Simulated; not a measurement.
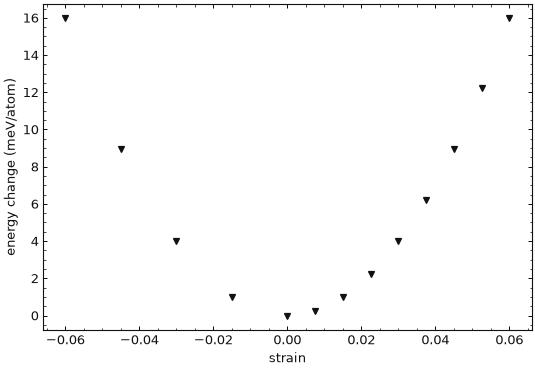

The figure shows the energy change against strain.

Computed with an electronic-structure code: homogeneous strain of a crystal along one Voigt pattern with engineering shear, fractional coordinates fixed, by plane-wave density functional theory with PAW datasets, free energies less that of the undisturbed cell, pressure positive in compression; scalar-relativistic. Level: r2SCAN, no spin polarisation.

Question: For which of these solids was it computed?
A. Pt, Im-3m (No. 229), 15.9 Å³/atom, strain pattern [0, 0, 0, 0, 0, 1]
B. SnO₂, P4_2/mnm (No. 136), 12.1 Å³/atom, strain pattern [0, 0, 0, 0, 1, 0]
C. Ti₃Si, P6_3/mmc (No. 194), 15.4 Å³/atom, strain pattern [0, 0, 1, 0, 0, 0]

Answer: B, SnO₂: energy change from 0.00 meV/atom to 15.97 meV/atom. The others give: Ti₃Si, energy change from 0 meV/atom to 155 meV/atom; Pt, energy change from 0.00 meV/atom to 2.74 meV/atom.

For Pt, limits of the calculation: reference crystal is not relaxed.

Run times: 23 of the runs behind this (r2SCAN single point) needed 7.9 to 42 s of wall time each (median 30 s), on 1 to 2 threads of various Arm Neoverse and Intel Xeon processors. The hosts were shared, so the times are rough. The program was a development build.
